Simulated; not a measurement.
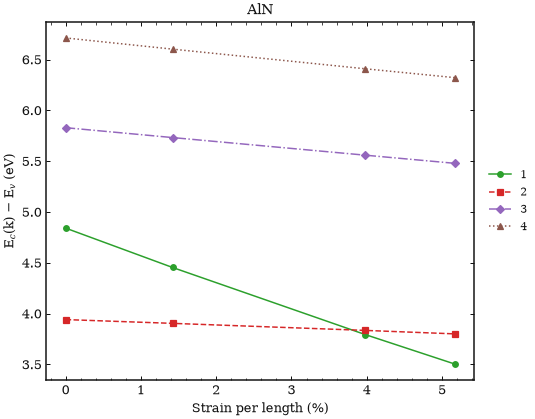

Lowest conduction level at each named k point, counted from the valence-band top at Γ. The names follow the standardised cell of this lattice; in reduced coordinates of the cell that was run, X is (−0.5, −0.5, 0), U is (−0.375, −0.375, 0.25) and W is (−0.5, −0.25, 0.25). The curves are numbered.

System: zincblende AlN, space group F-43m, 2 atoms in the primitive cell, relaxed with r2SCAN; unstrained, cubic a = 4.370 Å. All lengths are scaled by the strain listed; symmetry fixes the atoms. Points keep the names and reduced coordinates of the unstrained primitive cell. r2SCAN, built-in PAW set, no spin polarisation, no spin-orbit coupling, 10×10×10 k mesh, 500 eV cutoff.

Which curve belongs to which k point: U, W, X and Γ?

1 is Γ; 2 is X; 3 is U; 4 is W. X falls by 0.14 eV, Γ falls by 1.34 eV, U falls by 0.35 eV and W falls by 0.39 eV.

Does the lowest of these conduction levels change place?

Going by straight lines between the points, the lowest is the one at X up to about +3.8 % and the one at Γ beyond. With the valence top at Γ, the lowest of these transitions turns from indirect to direct near +3.8 %.

The PAW data sets were made with another functional. LDA, GGA and most meta-GGA functionals understate gaps. The usual form of AlN is wurtzite.

Timing: 4 timed runs behind this (r2SCAN single point; inputs of 2 atoms) took 0.61 to 0.79 s of wall time each, on 4 threads of Arm Neoverse V2 or Intel Xeon 6975P-C (Granite Rapids). Launch command: `dft run input.yaml --threads 4 --pin off --max-ram 5529MiB --backend cpu --events-out ev --progress --plain --runs-dir out`. The hosts were shared, and the program was a development build.
